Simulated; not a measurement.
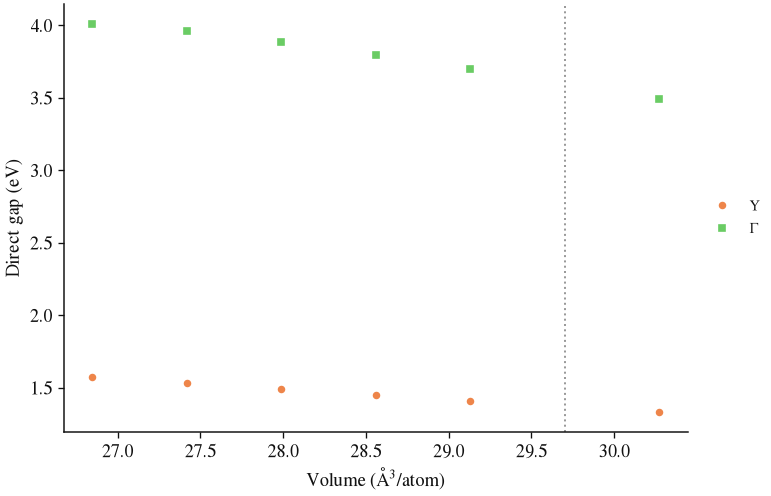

Direct gap at each named k point. In reduced coordinates of the cell that was run, Y is (0, 0, −0.5). One run is left out (dotted line).

System: InSe, space group C2/m (No. 12), 4 atoms in the primitive cell. The cell is scaled at fixed shape and fractional positions. At 28.56 Å³/atom, a = 6.18 Å, b = 6.18 Å, c = 5.07 Å, α = 108.68°, β = 108.68°, γ = 38.85°. Computed with an electronic-structure code: PBEsol, built-in PAW, no spin polarisation, no spin-orbit coupling, 7×7×6 k mesh, 420 eV cutoff, Fermi-Dirac smearing of 0.05 eV.

| volume | Y (eV) | Γ (eV) | pressure (GPa) |
| --- | --- | --- | --- |
| 26.85 Å³/atom | 1.57 | 4.01 | 2.3 |
| 27.42 Å³/atom | 1.53 | 3.96 | 1.0 |
| 27.99 Å³/atom | 1.49 | 3.88 | −0.1 |
| 28.56 Å³/atom | 1.45 | 3.79 | −1.2 |
| 29.13 Å³/atom | 1.41 | 3.69 | −2.1 |
| 30.27 Å³/atom | 1.33 | 3.49 | −3.6 |

**Estimate the values at 29.70 Å³/atom.**

Fits through the other points against the logarithm of the volume give 1.37 eV at Y (a straight line) and 3.60 eV at Γ (a parabola). The run itself gives 1.37 and 3.59 eV, within 0.01 eV of the estimates.

The smallest gap over all k points computed is 1.18, 1.15, 1.11, 1.08, 1.04, 1.01 and 0.98 eV in turn; it lies up to 0.39 eV under the lowest value plotted. Spin-orbit coupling is left out, which matters for In and Se. The PAW data sets were made with another functional. LDA, GGA and most meta-GGA functionals understate gaps. The cell comes from a database of computed structures, and whether it is the stable form of this composition wasn't checked. A mesh with an odd division misses points of the zone boundary, where a smaller gap can lie.

Timing: 7 timed runs behind this (PBEsol single point; inputs of 4 atoms) needed 10 to 17 s of wall time each (median 14 s), on one thread of Intel Xeon at 2.3 GHz. Launch command: `dft run input.yaml --threads 1 --pin off --max-ram 3584MiB --backend cpu --events-out ev --progress --plain --runs-dir out`. The hosts were shared with other jobs. The program was a development build.
